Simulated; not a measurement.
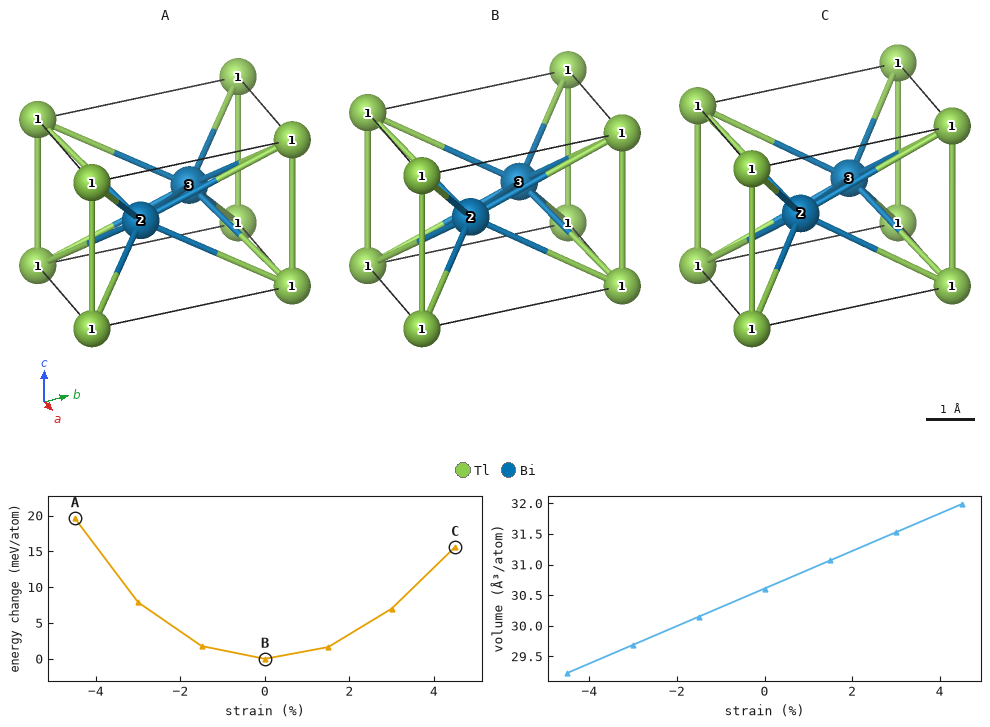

Members of a series of calculations on a crystal of TlBi₂ (set up in P6/mmm), marked on the first curve. A ball-and-stick model of the cell of the calculation, seen slightly off an axis.

Method: DFT PBEsol, scalar-relativistic, plane waves, PAW. Set-up: plane-wave cutoff 420 eV; k-point mesh 9 × 9 × 12; occupations gaussian; smearing width 0.1 eV; no spin polarisation.

> Which kind of strain is it, and how does the structure respond?

Strain along c alone, the other axes held, atoms relaxed. A (strain −4.5 %): energy change 19.6 meV/atom, volume 29.23 Å³ per atom. B (strain 0.0 %): energy change 0.0 meV/atom, volume 30.61 Å³ per atom. C (strain 4.5 %): energy change 15.6 meV/atom, volume 31.99 Å³ per atom. The rest compares A with C. Cell: a = b unchanged at 5.650 Å, c 3.172 → 3.471 Å (+9.4 %). Volume +9.4 %. Some distances before and after: Tl–Tl 3.172 → 3.471 Å, Bi–Bi 3.172 → 3.471 Å, Bi–Tl 3.627 → 3.695 Å.

Cost: 7 of the runs behind this (PBEsol single point; inputs of 3 atoms) took 12 to 13 s of wall time each (median 12 s), on one thread (processor not recorded). The program was a development build.
